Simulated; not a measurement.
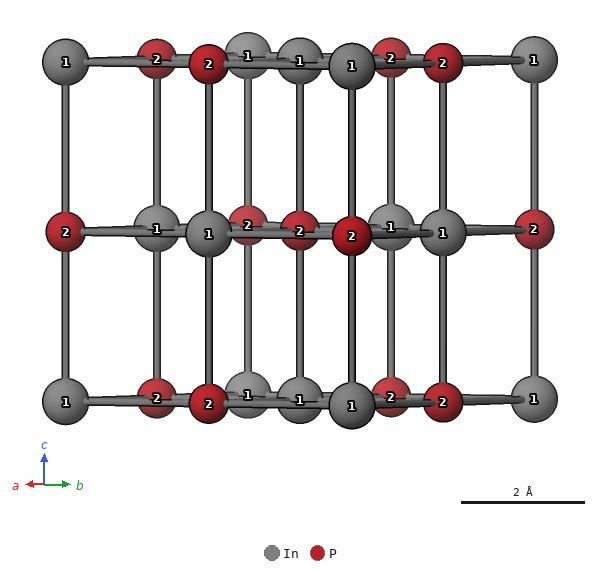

The structure as given in the input (ball-and-stick view of the cell 4 times as large as that of the calculation, set on its symmetry axes, seen at an oblique angle; atoms are numbered from 1 in the order of the input). An atom can appear more than once, as a periodic image. Near neighbours in the periodic cell (some may lie outside the picture): In has 6 P at 2.77 Å; P has 6 In at 2.77 Å.

## Band-structure calculation of InP

- system: InP (2 atoms in the cell)
- method: DFT PBE, scalar-relativistic, plane waves, PAW, no spin polarisation

The structure derives from an entry of the Crystallography Open Database. Figures and captions count atoms from 1; the log counts them from 0 in places.

Log
```
scf.n_extra_bands = 11 over 9 filled bands (N_el = 18.0): the run solves 20 bands
Engine: dft, aarch64-unknown-linux-gnu
Pseudopotentials: kind: paw
Pseudopotential: In, paw, valence charge 13, recommended cutoff 420 eV (normal), In.paw
Pseudopotential: P, paw, valence charge 5, recommended cutoff 420 eV (normal), P.paw
Functional definition: PBE
  parameter kappa = 0.804
  parameter beta = 0.06672455060314922
  exchange = pbe_x(kappa = kappa, mu = beta*pi^2/3)
  correlation = pbe_c(beta = beta)
Crystal: 2 atoms, lattice volume = 42.505 Å³
Basis set: ecut = 420 eV, 869 PW (Γ), exchange–correlation on 54×54×54 points (8 copies of the dense FFT grid, shifted against one another)
Bands: 20, of which v1, the nominal top of the filled ones, is band 9 counted from 1 (8 counted from 0)
Symmetry: 48 space group operations
Space group: Fm-3m (ITA 225), of the structure as read, at distance tolerance 3.5e-5 Å
k-points: 47 of 1000
Non-local potential: In, projectors of the file, l = 0: 2, l = 1: 2, l = 2: 2, l = 3: 2
Non-local potential: P, projectors of the file, l = 0: 2, l = 1: 2, l = 2: 2
PAW form: soft (Blöchl's): semilocal exchange-correlation on the pseudo side does not see the compensation charge
PAW one-centre angular grid: In, 590 points (default); XC on 64 Gauss nodes
PAW one-centre angular grid: P, 110 points (default); XC on 64 Gauss nodes
Initial density: superposition of atomic densities (neutral atoms: chi_scale 0, normalization atom), corrected by the library's trained network
Initial wavefunctions: pseudopotential atomic-orbital guess
Functional: x = pbe(κ = 0.804, μ = 0.2195149727645171), c = pbe(β = 0.06672455060314922)
SCF iter   1: F=—  HF=-6353.530021 eV  |F-HF|=—  |Δ(HF+E_count)|=         —  Δρ=3.31e-3  dr2=1.01e-2  ethr=1.77e-3  ⟨swp⟩=6.4  Hψ=5624  notcnv=0  defer=47
preconditioner: auto → none  [insulator: Δε(μ)=0.070 eV  Ē_g=20.272 eV  σ=0.050 eV  W_gap=0.54  n_scr=14 (ndim 8)  ℏωp=24.2 eV  f_vac=0.000  D(μ)=1.06/eV (n_scr^D=8)  ε∞_Penn≈2.4]
SCF iter   2: F=—  HF=-6353.526976 eV  |F-HF|=—  |Δ(HF+E_count)|=   3.04e-3  Δρ=2.10e-3  dr2=2.42e-3  ethr=5.61e-5  ⟨swp⟩=1.9  Hψ=1508  notcnv=0  defer=160
SCF iter   3: F=—  HF=-6353.526490 eV  |F-HF|=—  |Δ(HF+E_count)|=   4.86e-4  Δρ=7.74e-4  dr2=3.20e-4  ethr=1.35e-5  ⟨swp⟩=2.4  Hψ=1140  notcnv=0  defer=160
SCF iter   4: F=—  HF=-6353.526372 eV  |F-HF|=—  |Δ(HF+E_count)|=   1.18e-4  Δρ=2.21e-4  dr2=1.62e-5  ethr=1.78e-6  ⟨swp⟩=2.3  Hψ=1130  notcnv=0  defer=160
SCF iter   5: F=—  HF=-6353.526369 eV  |F-HF|=—  |Δ(HF+E_count)|=   3.66e-6  Δρ=1.19e-4  dr2=4.49e-6  ethr=9.01e-8  ⟨swp⟩=2.0  Hψ=1155  notcnv=0  defer=160
SCF iter   6: F=—  HF=-6353.526367 eV  |F-HF|=—  |Δ(HF+E_count)|=   1.75e-6  Δρ=4.35e-5  dr2=5.94e-7  ethr=2.50e-8  ⟨swp⟩=2.3  Hψ=1099  notcnv=0  defer=160
SCF iter   7: F=-6353.526367 eV  HF=-6353.526367 eV  |F-HF|=3.02e-8  |Δ(HF+E_count)|=   2.60e-7  Δρ=1.01e-5  dr2=3.45e-8  ethr=5.56e-10  ⟨swp⟩=14.4  Hψ=6634  notcnv=0
SCF 1 converged in 7 iterations: F = -6353.526367 eV  dr2 = 3.45e-8
  greatest PAW one-centre occupation: 0.982 electrons in one spin orbital (limit 2), on the In atom at site 0 (counted from 0), in its partial waves of l = 2
```

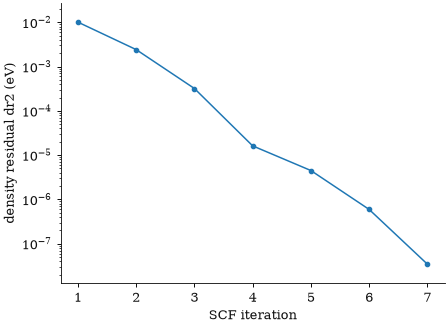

Convergence of the self-consistent field: density residual dr2 against the SCF iteration. The residual falls at every step.

```
NSCF: frozen V_eff on 86 k-points
NSCF: frozen V_eff on 120 k-points
SCF converged after 7 iterations
Free energy (F): -6353.526367 eV
Harris-Foulkes:  -6353.526367 eV  (|F-HF|=3.02e-8)
Internal energy: -6353.525166 eV  (E = F + TS)
E sigma→0 (E₀):  -6353.525766 eV
Entropy (-TS):   -0.001201 eV (-0.600 meV/atom)
Fermi energy:    9.140159 eV
--- Per-component energies (eV) ---
  E_band       = -13.739697
  E_kinetic    = 311.761307
  E_local      = -1195.510419  (includes V_loc(G=0)·N_el)
  E_nonlocal   = 401.507260
  E_hartree    = 469.717271
  E_xc         = -276.147707
  E_vxc        = -159.322171  (∫ρ·V_xc dr)
  E_paw        = -4724.765989  (= ΣΔE_a)
  E_vpaw       = -311.617538  (= ΣTr[D̂ρ^β])
  E_aug_tail   = 0.000029  (compensation charges beyond the density's cutoff)
  E_ewald      = -1340.086918
  E_smearing   = -0.001201  (= −TS)
  E_closure    = 0.000000  (closes the sum)
  Σ components = -6353.526367   (vs F -6353.526367, Δ=0.00e0)
--- Forces (eV/Å), atoms counted from 1 ---
  atom   1  In    -0.00000000    -0.00000000     0.00000000
  atom   2  P      0.00000000     0.00000000     0.00000000
  max |Σ_I F_I| component: 3.35e-30 eV/Å
--- Stress (GPa, compression-positive) ---
       -0.004755       0.000000       0.000000
        0.000000      -0.004755       0.000000
       -0.000000       0.000000      -0.004755
  P = ⅓ Tr σ = -0.0048 GPa (-0.048 kbar)
--- Band table (eV; the first three rows and the last of 47) ---
  k-point 0: bands = ["-5.0260", "-5.0260", "-5.0062", "-5.0062", "-5.0062", "-2.8363", "8.8820", "8.8820", "8.8820", "9.6855", "16.2521", "16.2521", "16.2521", "17.6481", "17.6481", "17.6481", "18.6273", "19.0235", "19.0235", "23.6834"]
  k-point 1: bands = ["-5.0307", "-5.0307", "-5.0065", "-4.9997", "-4.9997", "-2.7122", "7.5969", "8.9024", "8.9024", "10.7831", "15.5305", "16.0332", "16.0332", "16.9396", "16.9396", "17.5958", "19.6497", "20.4052", "20.4052", "24.3794"]
  k-point 2: bands = ["-5.0459", "-5.0459", "-5.0081", "-4.9796", "-4.9796", "-2.3477", "5.9526", "8.9705", "8.9705", "11.7295", "14.7675", "14.8124", "14.8124", "17.3954", "17.3954", "17.4633", "21.7819", "22.5052", "22.5052", "25.8438"]
  k-point 46: bands = ["-5.2635", "-5.0237", "-5.0072", "-4.9557", "-4.8935", "0.3611", "4.5715", "4.9402", "5.6991", "10.9106", "14.4591", "15.0121", "16.7869", "20.0183", "21.0269", "22.4284", "23.3789", "25.3215", "25.9109", "26.4217"]
--- Löwdin populations: 2 sites ---
  site symbol       q [e]
     0     In     12.7248
     1      P      5.2291
  spilling = 0.002559 (of n_electrons = 18.000000)
--- Bader charges: 2 sites ---
  site symbol  charge [e]  shift [e]
     0     In      0.8750     0.0003
     1      P     -0.8750     0.0003
  estimated error of the sums over rays = 3.2e-4 e
```

File bader_charges.tsv
```
# site	symbol	x_ang	y_ang	z_ang	partial_charge_e	electrons	volume_ang3	relative_density_drop	shared_charge_e	partial_wave_shift_e
# quadrature_error_electrons = 3.2e-4
0	In	0.0000	0.0000	0.0000	0.87502	48.12498	18.57	-	0.87502	0.00030
1	P	2.7699	2.7699	2.7699	-0.87502	15.87502	23.94	-	-0.87502	0.00030
```

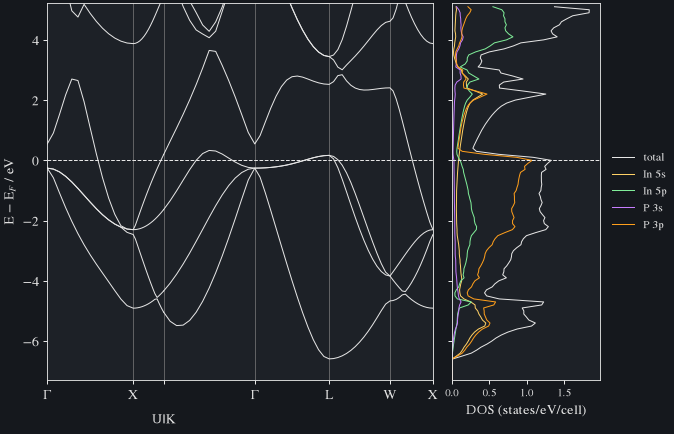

Band structure along Γ–X–U|K–Γ–L–W–X and density of states (projected on Löwdin-orthogonalised atomic shells), with energies from the Fermi level. Bands cross the Fermi level: a metal at this level of theory.

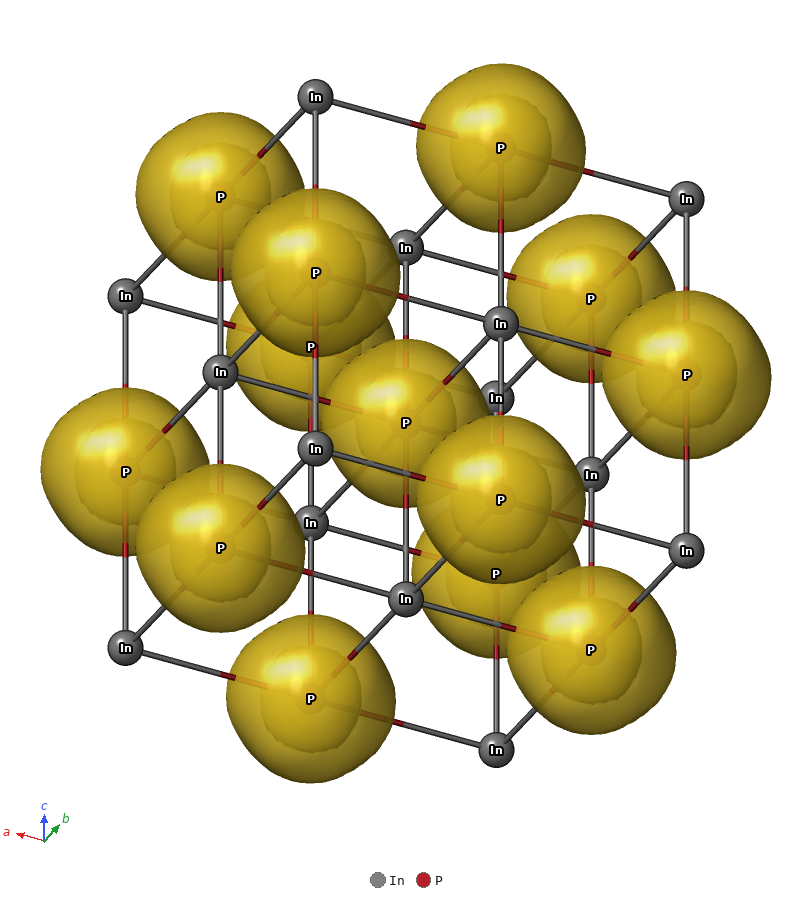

Isosurface of the ELF at 0.75 (yellow), seen at an oblique angle. Core shells and regions of very low density are left out. Sticks mark near contacts. The outline is the cell set on symmetry axes. Values along some short contacts: In–P (2.77 Å): the ELF peaks at about 0.85 in the valence shell of P, 0.9 Å from its nucleus, and drops to about 0.20 between the two atoms. In a PAW calculation such maps are meaningful between the atoms, not at the nuclei.

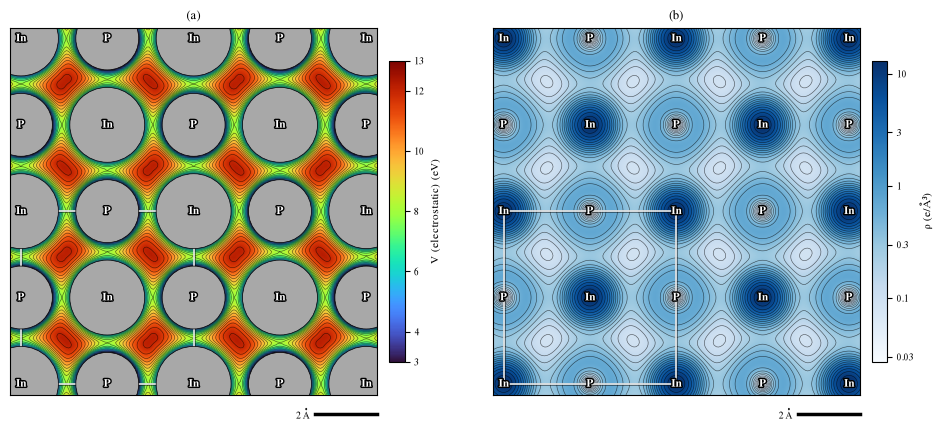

(a) electrostatic potential energy of an electron; (b) valence charge density (pseudo) on the (001) plane of the conventional cell. Grey discs, where drawn, cover atomic cores. In–P (2.77 Å): the density is about 0.29 e/Å³ at the midpoint. Away from the nuclei the density in this plane falls to 0.09 e/Å³ at its lowest. Outside the cores the potential energy rises away from the atoms and is highest about 1.9 Å from the nearest atoms; outside the discs it spans about 9 eV, and its zero is arbitrary.

The run was set up as follows.

Input
```yaml
crystal:
  lattice:
    - [0.0, 2.769948146, 2.769948146]
    - [2.769948146, 0.0, 2.769948146]
    - [2.769948146, 2.769948146, 0.0]
  atoms:
    - { symbol: In, position: [0.0, 0.0, 0.0] }
    - { symbol: P, position: [0.5, 0.5, 0.5] }
basis:
  ecutwfc: 420
  ecutrho_ratio: 4
kpoints:
  mp_grid: { grid: [10, 10, 10] }
  band_path:
    path:
      - [[0.0, 0.0, 0.0], [0.5, 0.0, 0.5], [0.625, 0.25, 0.625]]
      - [[0.375, 0.375, 0.75], [0.0, 0.0, 0.0], [0.5, 0.5, 0.5], [0.5, 0.25, 0.75], [0.5, 0.0, 0.5]]
    npoints: 14
hamiltonian:
  xc: pbe
scf:
  occupations: { method: gaussian, width: 0.05 }
  n_extra_bands: 11
output:
  forces: true
  stress: true
  eigenvalues: true
  populations: true
  dos: { projected: true, de: 0.02, nscf_kmesh: { grid: [15, 15, 15] } }
  bader: true
  write_density: true
  write_potential: true
  elf: true
  volumetric_format: npy
```

Launched with:
```bash
dft run input.yaml --threads 2 --pin off --max-ram 2662MiB --backend cpu --events-out ev --progress --plain --runs-dir out
```

Summary

```csv
quantity,value
outcome,converged
space group (tolerance 0.01 Å),Fm-3m (225)
electrons treated,18
free energy,−6353.5264 eV
Fermi energy,9.140 eV
gap on the k-point mesh,none (metallic)
pressure,0.00 GPa
largest force (length of the vector),under 0.001 eV/Å
hardware,"2 threads of Arm Neoverse V1, 24 GiB of memory available, shared host"
wall time,8.5 s (CPU time 17 s)
peak memory,0.32 GiB
```
